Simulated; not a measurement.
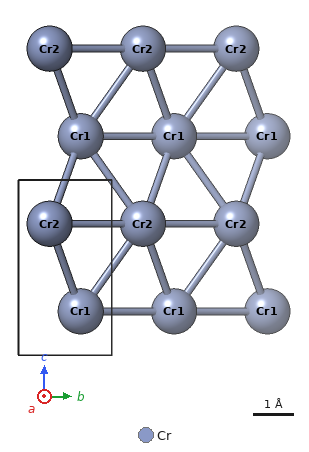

Starting structure of a crystal of Cr (set up in P6_3/mmc) (coarse preliminary run). Style: ball-and-stick. Shown: the cell of the calculation, repeated 1 × 3 × 2 with one cell outlined, along the a axis.

These are results of an electronic-structure code, DFT r2SCAN, scalar-relativistic, plane waves, PAW, not measurements.

Input file:
```yaml
crystal:
  lattice:
    - [2.714, 0.0, 0.0]
    - [-1.357, 2.3503929459, 0.0]
    - [0.0, 0.0, 4.41]
  atoms:
    - { symbol: Cr, position: [0.3333333333, 0.6666666667, 0.25], spin: 2.15 }
    - { symbol: Cr, position: [0.6666666667, 0.3333333333, 0.75], spin: 2.15 }
basis:
  ecutwfc: 500
kpoints:
  mp_grid: { grid: [12, 12, 4] }
hamiltonian:
  xc: r2scan
scf:
  occupations: { method: gaussian, width: 0.1 }
output:
  forces: true
  stress: true
  eigenvalues: true
  populations: true
magnetization:
  spin_polarized: true
relax:
  adjacent_minimum: "off"
  f_tol: 0.05
  max_steps: 80
  cell: { stress_tol: 0.5 }
```

Launched with:
```bash
dft run input.yaml --threads 1 --pin off --max-ram 2560MiB --backend cpu --events-out ev --progress --plain --runs-dir out
```

Q: What does the optimiser find from here?

A: The energy falls by 0.373 eV per cell of the calculation in 7 accepted moves (9 points after the start). All forces vanish by symmetry, so only the cell relaxes. The pressure goes from −16.15 to −0.07 GPa. The line search rejected the trial step at point 6 of the run, counted from 0. The SCF was repeated once at an unchanged geometry on a basis and grid sized afresh for the cell, which shifted the energy by 1.1 meV per cell of the calculation at most. No atom moves by more than 0.005 Å relative to the cell. The drawn cell changes as follows: a = b 2.714 → 2.457 Å (−9.5 %), c 4.410 → 4.470 Å (+1.4 %); the volume changes by −16.9 %. Near-neighbour distances that change, for instance: Cr1–Cr1 2.714 → 2.457 Å, Cr1–Cr2 2.705 → 2.647 Å. The space group stays P6_3/mmc (No. 194). The program noted that the starting moments weren't kept.

The end point in the same view:

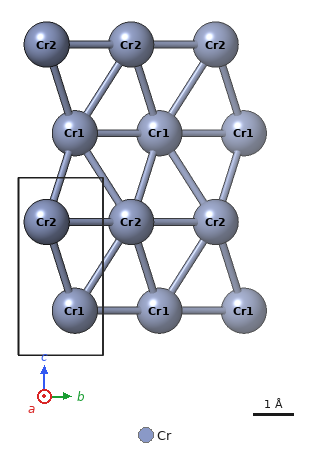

The r2SCAN cell relaxation behind this (2 atoms in its input) took 2.6 min of wall time on one thread of Arm Neoverse V1, with a peak memory of 0.42 GiB. The host was shared, so the time is rough. The program was a development build.
